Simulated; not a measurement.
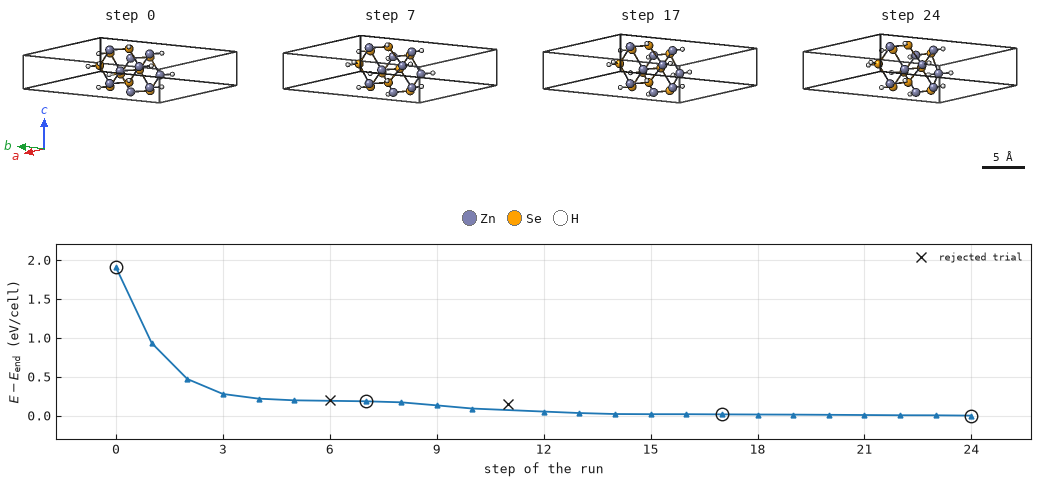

Frames of a relaxation of a wire of composition Zn3H5Se3, marked on the history of the run. The picture is a ball-and-stick view of the cell of the calculation, with the vacuum cut short (origin shifted), seen from a free direction.

Case: wire along [1 1 0], 12 atoms a period, capped with H.

All numbers below come from an electronic-structure code, DFT PBE, scalar-relativistic, plane waves, PAW.

Input
```yaml
crystal:
  lattice:
    - [17.6, 0.0, 0.0]
    - [0.0, 21.1, 0.0]
    - [0.0, 0.0, 4.05302313]
  atoms:
    - { symbol: Zn, position: [0.5575713513, 0.5350509026, 0.0] }
    - { symbol: Zn, position: [0.5575713513, 0.2633997046, 0.0] }
    - { symbol: Se, position: [0.5575713513, 0.6029637022, 0.5] }
    - { symbol: Se, position: [0.5575713513, 0.3313125041, 0.5] }
    - { symbol: Zn, position: [0.4424286487, 0.6708765017, 0.5] }
    - { symbol: Zn, position: [0.4424286487, 0.3992253036, 0.5] }
    - { symbol: Se, position: [0.6727140538, 0.4671381031, 0.0] }
    - { symbol: Zn, position: [0.6727140538, 0.3992253036, 0.5] }
    - { symbol: Se, position: [0.4424286487, 0.7387893012, 0.0] }
    - { symbol: Se, position: [0.4424286487, 0.4671381031, 0.0] }
    - { symbol: Zn, position: [0.3272859462, 0.5350509026, 0.0] }
    - { symbol: Se, position: [0.3272859462, 0.6029637022, 0.5] }
    - { symbol: H, position: [0.6294787206, 0.220987718, 0.0] }
    - { symbol: H, position: [0.4856639819, 0.220987718, 0.0] }
    - { symbol: H, position: [0.6257673725, 0.643186683, 0.5] }
    - { symbol: H, position: [0.3705212794, 0.356813317, 0.5] }
    - { symbol: H, position: [0.7409100751, 0.507361084, 0.0] }
    - { symbol: H, position: [0.7446214232, 0.356813317, 0.5] }
    - { symbol: H, position: [0.51062467, 0.779012282, 0.0] }
    - { symbol: H, position: [0.3742326275, 0.779012282, 0.0] }
    - { symbol: H, position: [0.2553785768, 0.492638916, 0.0] }
    - { symbol: H, position: [0.2590899249, 0.643186683, 0.5] }
basis:
  ecutwfc: 420
kpoints:
  mp_grid: { grid: [1, 1, 8] }
hamiltonian:
  xc: pbe
scf:
  occupations: { method: gaussian, width: 0.05 }
output:
  forces: true
  stress: true
  eigenvalues: true
  populations: true
  write_density: true
  write_potential: true
  elf: true
  volumetric_format: npy
relax:
  adjacent_minimum: "off"
  f_tol: 0.02
  max_steps: 45
  cell: { fix: [a, b, alpha, beta, gamma], stress_tol: 0.03 }
```

Command:
```bash
dft run input.yaml --threads 4 --pin off --max-ram 11264MiB --backend cpu --events-out ev --progress --plain --runs-dir out
```

**Describe the path.**

The run was cut off at its time limit before the relaxation converged, so the last structure is only a point on the way. H13 moves most relative to the centre of the atoms: 1.46 Å. By element the largest moves are H 1.46 Å, Zn 0.74 Å, Se 0.38 Å. Along the periodic axis the drawn cell goes c 4.053 → 4.482 Å (+10.6 %). Some distances before and after: Se7–Zn8 2.482 → 2.911 Å, Zn11–Se12 2.482 → 2.870 Å, Zn5–Se9 2.482 → 2.784 Å, Zn1–Se3 2.482 → 2.750 Å. Among the angles between lasting bonds that change: H13–Zn2–H14 109.5° → 157.6°, Se4–Zn8–H18 109.5° → 157.5°, Se10–Zn11–H21 109.5° → 150.6°. Over 22 accepted moves (24 points after the start) the energy falls by 1.905 eV per cell of the calculation. Largest force component: 1.4 eV/Å at the start, 0.055 eV/Å at the end. The line search rejected the trial steps at points 6, 11 of the run, counted from 0. The run took 27 min on 4 threads of Arm Neoverse V2, on a shared host, peak memory 3.4 GiB. From step 0 to 7: H20 moves most (0.74 Å), energy −1.720 eV per cell of the calculation. From step 7 to 17: H13 moves most (0.75 Å), energy −0.168 eV per cell of the calculation. From step 17 to 24: H14 moves most (0.65 Å), energy −16.1 meV per cell of the calculation.

```
step  E − E(0), meV/atom  largest force component, eV/Å      note
   0                0.00                         1.4445          
   1              -44.16                         0.8023          
   2              -65.17                         0.4746          
   3              -73.92                         0.4967          
   4              -76.65                         0.3125          
   5              -77.63                         0.1484          
   6              -77.27                         0.2832  rejected
   7              -78.19                         0.0485          
   8              -78.79                         0.2086          
   9              -80.58                         0.4656          
  10              -82.44                         0.5449          
  11              -80.05                         1.5834  rejected
  12              -84.20                         0.2855          
  13              -85.06                         0.1664          
  14              -85.64                         0.0470          
  15              -85.73                         0.0618          
  16              -85.73                         0.0465          
  17              -85.84                         0.0206          
  18              -85.91                         0.0311          
  19              -85.98                         0.1267          
  20              -86.10                         0.0639          
  21              -86.22                         0.1460          
  22              -86.35                         0.0426          
  23              -86.38                         0.1796          
  24              -86.57                         0.0554
```
